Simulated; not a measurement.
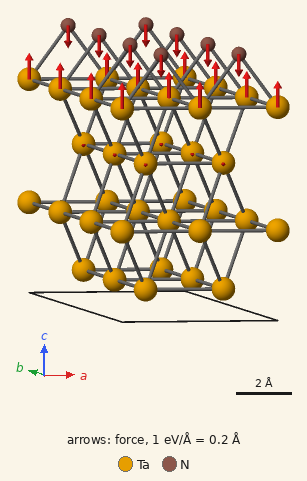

Starting geometry of a slab of composition Ta4N (cut from the Im-3m phase) with the computed forces as red arrows. The picture is a ball-and-stick view of the 2 × 3 repeat of the cell, outlined in the plane, without the vacuum, seen slightly off an axis.

Case: N put at a bridge Ta-Ta site. The slab is the (1 1 0) face of Ta with N on it. 2 atoms are held fixed.

Theory: DFT PBEsol, scalar-relativistic, plane waves, PAW. Settings: plane-wave cutoff 420 eV; k-point mesh 11 × 11 × 1; occupations gaussian; smearing width 0.1 eV; no spin polarisation; dipole correction; atoms relaxed in a fixed cell; force threshold 0.03 eV/Å; at most 70 steps.

Question: Is this structure relaxed? If not, where do the atoms go?

Answer: It isn't relaxed: the largest force vector, on a Ta atom, is 4.85 eV/Å. The atoms end up moving mostly along the starting forces (cosine between the two patterns 0.89). The N atom moves most: 0.52 Å along the normal (−c). Largest moves by element: N 0.52 Å, Ta 0.21 Å. The lattice vectors keep their values. Some distances before and after: N–Ta 2.421 → 1.873 Å, N–Ta 3.353 → 2.982 Å, Ta–Ta 2.759 → 2.969 Å, Ta–Ta 3.210 → 3.392 Å. Among the angles between lasting bonds that change: Ta–N–Ta 71.9° → 98.6°. After 5 accepted moves (6 points after the start) the energy has fallen by 3.140 eV per cell of the calculation. Largest force component left free by the constraints: 4.9 eV/Å at the start, 0.0032 eV/Å at the end. The line search rejected the trial step at point 3 of the run, counted from 0.

Limits of the set-up: the cell has an odd number of electrons but was run without spin polarisation; the periodic images lie only 2.8 Å apart, so the values are limited by the cell's size.

Time and hardware: the PBEsol relaxation behind this (5 atoms in its input) took 2.5 min of wall time on 2 threads of Intel Xeon Platinum 8488C (Sapphire Rapids), with a peak memory of 0.67 GiB. Launch command: `dft run input.yaml --threads 2 --pin off --max-ram 5120MiB --backend cpu --events-out ev --progress --plain --runs-dir out`. The host was shared, and the program was a development build.
